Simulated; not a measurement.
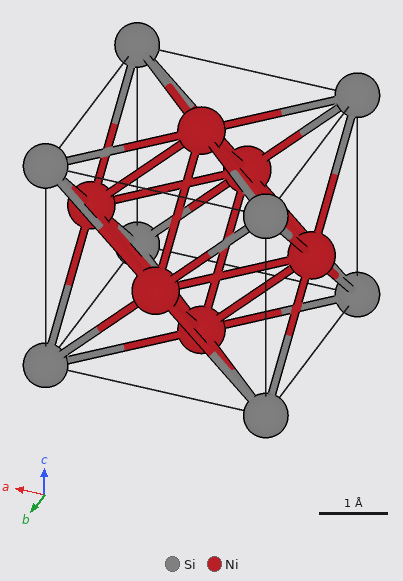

Phonons of a crystal of SiNi$_{3}$, space group Pm-3m (No. 221), at the zone centre. The picture is a ball-and-stick view of the cell of the calculation, seen from a free direction.

All numbers below come from DFT PBE, scalar-relativistic, plane waves, PAW.

Input file:
```yaml
crystal:
  lattice:
    - [3.5084773628, 0.0, 0.0]
    - [0.0, 3.5084773628, 0.0]
    - [0.0, 0.0, 3.5084773628]
  atoms:
    - { symbol: Si, position: [0.0, 0.0, 0.0] }
    - { symbol: Ni, position: [0.0, 0.5, 0.5] }
    - { symbol: Ni, position: [0.5, 0.0, 0.5] }
    - { symbol: Ni, position: [0.5, 0.5, 0.0] }
basis:
  ecutwfc: 420
kpoints:
  mp_grid: { grid: [14, 14, 14] }
hamiltonian:
  xc: pbe
scf:
  occupations: { method: fermi_dirac, width: 0.15 }
output:
  eigenvalues: true
phonons:
  method: dfpt
  eigenvectors: true
  qmesh: [2, 2, 2]
  temperatures: { t_max: 1000, t_step: 100 }
  qpath:
    path:
      - [[0.0, 0.0, 0.0], [0.0, 0.5, 0.0], [0.5, 0.5, 0.0], [0.0, 0.0, 0.0], [0.5, 0.5, 0.5], [0.0, 0.5, 0.0]]
      - [[0.5, 0.5, 0.5], [0.5, 0.5, 0.0]]
    npoints: 8
```

Launched with:
```bash
dft run input.yaml --threads 1 --pin off --max-ram 2560MiB --backend cpu --events-out ev --progress --plain --runs-dir out
```

The frequencies depend somewhat on the k-mesh and the smearing.

**List the optical modes.**

The calculation's cell holds 4 atoms, so there are 9 optical modes, in 3 levels. The optical modes span T₂u + 2T₁u. No level is unstable.

```csv
level,symmetry,frequency (cm⁻¹),activity
1,T₂u,190,silent
2,T₁u,225,infrared-active
3,T₁u,317,infrared-active
```

In this calculation the crystal has no gap, so free carriers would screen its infrared response.

The modes drawn as arrows (one member of each degenerate set):

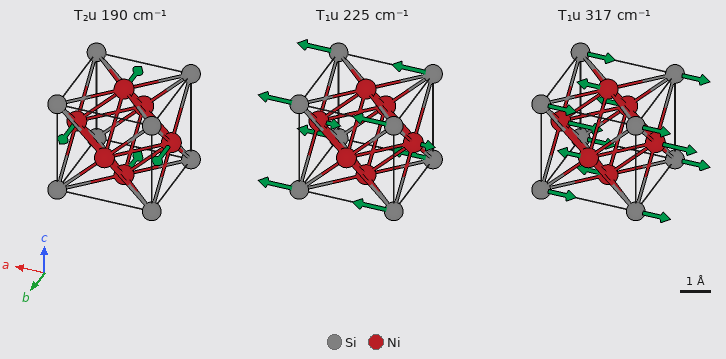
